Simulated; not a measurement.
**Ru₃₂CO (slab): density, localisation and related maps**

Input file:

```
crystal:
  lattice:
    - [5.3951895541, 0.0, 0.0]
    - [0.0, 8.5316359842, 0.0]
    - [0.0, 0.0, 27.9372853534]
  atoms:
    - { symbol: Ru, position: [0.5, 0.375, 0.3042528969] }
    - { symbol: Ru, position: [0.5, 0.875, 0.3042528969] }
    - { symbol: Ru, position: [0.0, 0.375, 0.3042528969] }
    - { symbol: Ru, position: [0.0, 0.875, 0.3042528969] }
    - { symbol: Ru, position: [0.75, 0.125, 0.3321270631] }
    - { symbol: Ru, position: [0.75, 0.625, 0.3321270631] }
    - { symbol: Ru, position: [0.25, 0.125, 0.3321270631] }
    - { symbol: Ru, position: [0.25, 0.625, 0.3321270631] }
    - { symbol: Ru, position: [0.75, 0.375, 0.3878753955] }
    - { symbol: Ru, position: [0.75, 0.875, 0.3878753955] }
    - { symbol: Ru, position: [0.25, 0.375, 0.3878753955] }
    - { symbol: Ru, position: [0.25, 0.875, 0.3878753955] }
    - { symbol: Ru, position: [0.0, 0.125, 0.4157495617] }
    - { symbol: Ru, position: [0.0, 0.625, 0.4157495617] }
    - { symbol: Ru, position: [0.5, 0.125, 0.4157495617] }
    - { symbol: Ru, position: [0.5, 0.625, 0.4157495617] }
    - { symbol: Ru, position: [0.0, 0.375, 0.472887634] }
    - { symbol: Ru, position: [0.0, 0.875, 0.472887634] }
    - { symbol: Ru, position: [0.5, 0.375, 0.472887634] }
    - { symbol: Ru, position: [0.5, 0.875, 0.472887634] }
    - { symbol: Ru, position: [0.25, 0.125, 0.5005050143] }
    - { symbol: Ru, position: [0.25, 0.625, 0.5005050143] }
    - { symbol: Ru, position: [0.75, 0.125, 0.5005050143] }
    - { symbol: Ru, position: [0.75, 0.625, 0.5005050143] }
    - { symbol: Ru, position: [0.25, 0.375, 0.5562059919] }
    - { symbol: Ru, position: [0.25, 0.875, 0.5562059919] }
    - { symbol: Ru, position: [0.75, 0.375, 0.5562059919] }
    - { symbol: Ru, position: [0.75, 0.875, 0.5562059919] }
    - { symbol: Ru, position: [0.5, 0.125, 0.5804457927] }
    - { symbol: Ru, position: [0.5, 0.625, 0.5804457927] }
    - { symbol: Ru, position: [0.0, 0.125, 0.5804457927] }
    - { symbol: Ru, position: [0.0, 0.625, 0.5804457927] }
    - { symbol: C, position: [0.25, 0.5416666667, 0.6412963721] }
    - { symbol: O, position: [0.25, 0.5416666667, 0.6824599993] }
basis:
  ecutwfc: 420
kpoints:
  mp_grid: { grid: [6, 4, 1] }
hamiltonian:
  xc: pbe
  dispersion: d3bj
scf:
  occupations: { method: gaussian, width: 0.1 }
output:
  forces: true
  eigenvalues: true
  write_density: true
  write_potential: true
  elf: true
  volumetric_format: npy
relax:
  adjacent_minimum: "off"
  f_tol: 0.03
  max_steps: 70
  constraints: [{ sites: [0, 1, 2, 3, 4, 5, 6, 7, 8, 9, 10, 11, 12, 13, 14, 15] }]
efield:
  axis: 3
  dipole_correction: true
```

Command:

```sh
dft run input.yaml --threads 8 --pin off --max-ram 22528MiB --backend cpu --events-out ev --progress --plain --runs-dir out
```

The fields are those of the run's last geometry, not of the input's.

Relaxed with some atoms held in place (force components of up to 0.8 eV/Å remain on those); computed without spin polarisation.

All numbers below come from DFT PBE+D3(BJ), scalar-relativistic, plane waves, PAW.

Core electrons are frozen (PAW), and the valence fields are smoothed inside the atomic spheres.

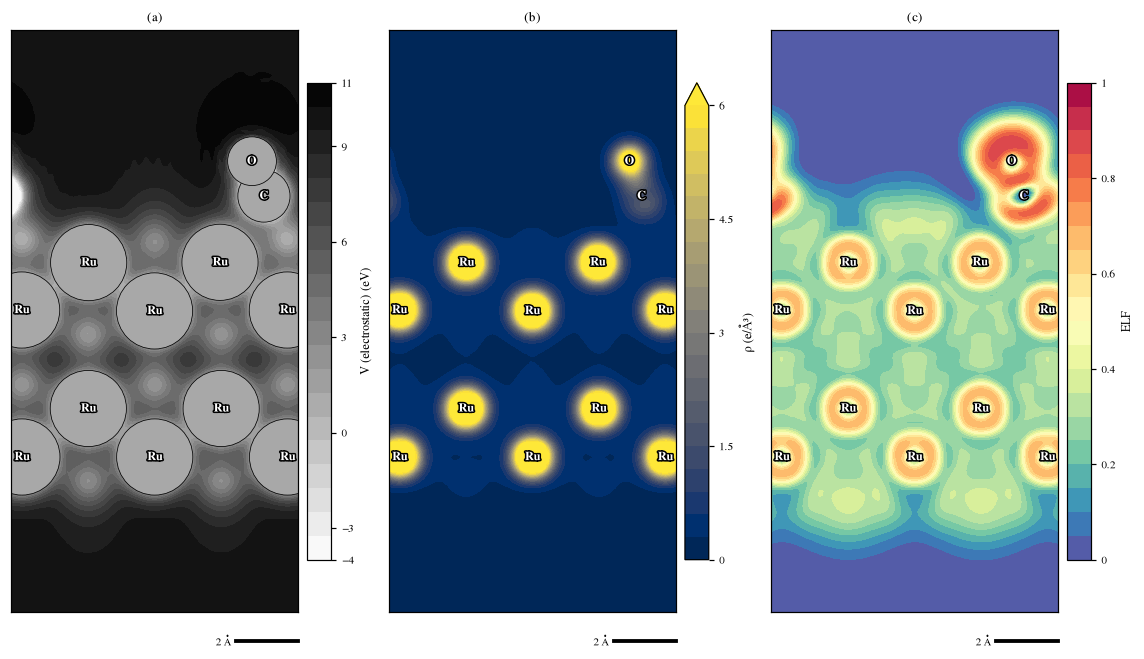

Figure 1. (a) electrostatic potential energy of an electron; (b) valence pseudo-density; (c) electron localisation function on the (100) plane of the calculation cell, a cut from vacuum to vacuum. Grey discs cover the atomic cores in the potential map.

### Describe what can be read from this map.

The section cuts through Ru, C and O sites.
C–O (1.18 Å): ρ at the midpoint is about 3.6 e/Å³; the ELF peaks at about 0.85 between the atoms.
Ru–Ru (2.62 Å): the density is about 0.45 e/Å³ at the midpoint; the ELF is about 0.30 at the midpoint.
Ru–Ru (2.64 Å): ρ at the midpoint is about 0.42 e/Å³; the ELF is about 0.30 at the midpoint (no localised pair shows between them).
The density dies away to nearly zero in the vacuum.
The ELF also peaks beside O, away from the bonds: lone-pair regions.
The features right at Ru lie inside the PAW spheres, where the map follows smoothed inner orbitals and isn't to be read closely.

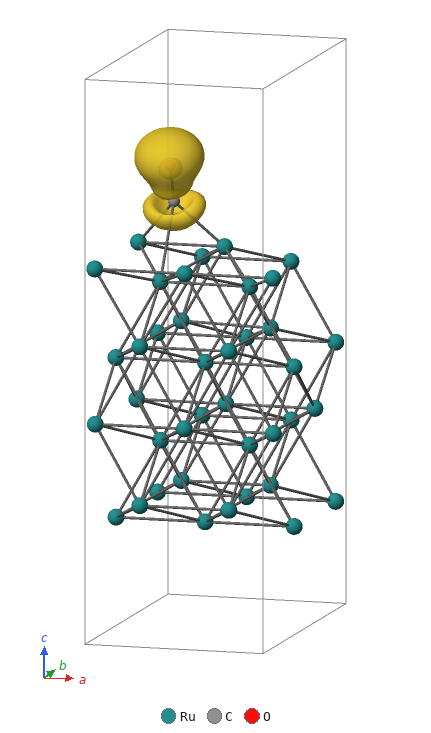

Figure 2. Isosurface of the electron localisation function at 0.65 (yellow), seen slightly off an axis. Core shells and regions of very low density are left out. Sticks mark near contacts.

### What do the ELF domains correspond to?

At this value the surface marks out one region on O in which the atom's valence shell and bonds are merged and one region wrapped around C (its valence shell), counted in one cell of 34 atoms. Counts are for one cell; the picture repeats the cell along the surface.


 Ru–C (2.07 Å): the ELF peaks at about 0.85 in the valence shell of C, 0.6 Å from its nucleus, and is about 0.30 at the midpoint.

### Does the calculation give a band gap?

It has no gap at the Fermi level at this level of theory.

Cost: the PBE+D3(BJ) relaxation behind this (34 atoms in its input) took 11 min of wall time on 8 threads of Intel Xeon Platinum 8259CL (Skylake/Cascade Lake), with a peak memory of 14 GiB. The host was shared, and the program was a development build.
